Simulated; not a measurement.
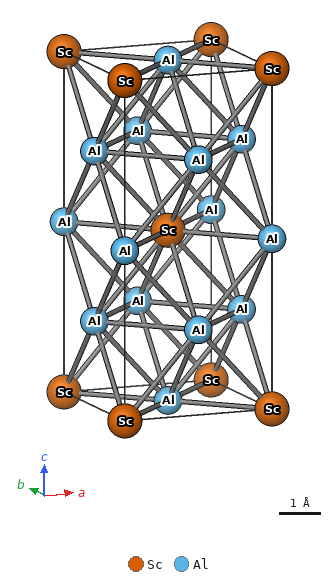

Phonons of a crystal of ScAl₃ relaxed at 8 GPa, at the zone centre. Style: ball-and-stick. Shown: the conventional cell (2 times the calculation's cell), slightly off an axis. Lengths and directions refer to the drawn axes.

The calculation used DFT PBE, scalar-relativistic, plane waves, PAW. (plane-wave cutoff 420 eV; k-point mesh 16 × 16 × 16; occupations fermi dirac; smearing width 0.15 eV; target pressure 8 GPa; no spin polarisation)

The frequencies depend somewhat on the k-mesh and the smearing.

**Which optical modes does it have, at what frequencies, and is it stable there?**

The calculation's cell holds 4 atoms, so there are 9 optical modes, in 6 levels. The optical modes span 2A₂u + 2E_u + B₁g + E_g. No level is unstable.

```
level  symmetry  frequency (cm⁻¹)         activity
    1       A₂u               169  infrared-active
    2       E_u               240  infrared-active
    3       B₁g               270     Raman-active
    4       E_g               303     Raman-active
    5       A₂u               340  infrared-active
    6       E_u               354  infrared-active
```

In this calculation the crystal has no gap, so free carriers would screen its infrared response.

The displacement patterns (one member of each degenerate set):

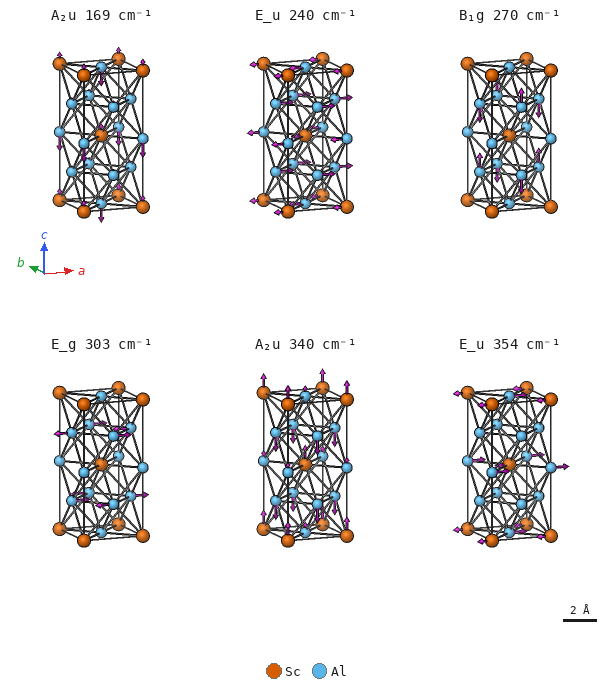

The PBE phonon run behind this took 6.7 min on one thread of Intel Xeon Platinum 8259CL (Skylake/Cascade Lake), with a peak memory of 2.2 GiB. Command: `dft run input.yaml --threads 1 --pin off --max-ram 3072MiB --backend cpu --events-out ev --progress --plain --runs-dir out`. The host was shared with other jobs. The program was a development build.
